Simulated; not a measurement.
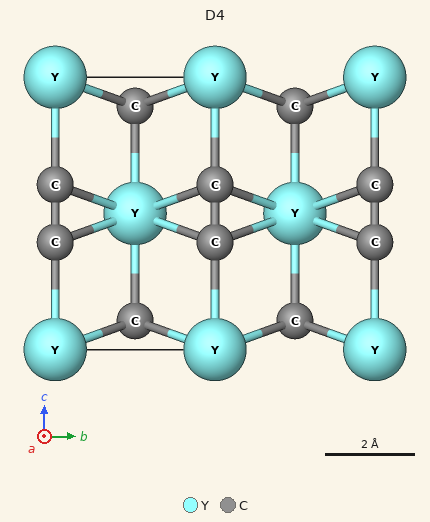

Solid YC₂ (set up in I4/mmm), relaxed (cell and atoms) with several dispersion corrections. The picture shows the result with D4. Style: ball-and-stick. Shown: the conventional cell (2 times the calculation's cell), repeated 1 × 2 × 1 with one cell outlined, along the a axis. Lengths and directions refer to the drawn axes.

Computed with an electronic-structure code: PBEsol, built-in PAW. (plane-wave cutoff 420 eV; k-point mesh 10 × 10 × 10; occupations fermi-dirac; smearing width 0.05 eV; no spin polarisation; cell and atoms relaxed; force threshold 0.01 eV/Å)

| dispersion correction | volume (Å³/atom) | a (Å) | c (Å) |
| --- | --- | --- | --- |
| D4 | 13.272 | 3.602 | 6.137 |
| D3(BJ) | ? | ? | ? |
| D3(BJ)-ATM | 13.177 | 3.592 | 6.128 |
| none | 13.457 | 3.622 | 6.154 |

One row is withheld. What does the calculation give there?

With D3(BJ) the volume is the smallest of the series, below D3(BJ)-ATM (13.177). The calculation gives 13.139 Å³/atom (a = 3.588 Å, c = 6.124 Å). In order of volume: D3(BJ) < D3(BJ)-ATM < D4 < none; the spread is 2.4 %.

Whether another phase lies lower wasn't checked.

Time and hardware: 4 timed runs behind this (inputs of 3 atoms) needed 7.3 to 7.9 s of wall time each, on 2 threads of Intel Xeon 6975P-C (Granite Rapids). Among them: PBEsol+D3(BJ) cell relaxation, 7.3 s; PBEsol cell relaxation, 7.4 s; PBEsol+D4 cell relaxation, 7.9 s. This isn't a like-for-like benchmark. The hosts were shared with other jobs. The program was a development build.
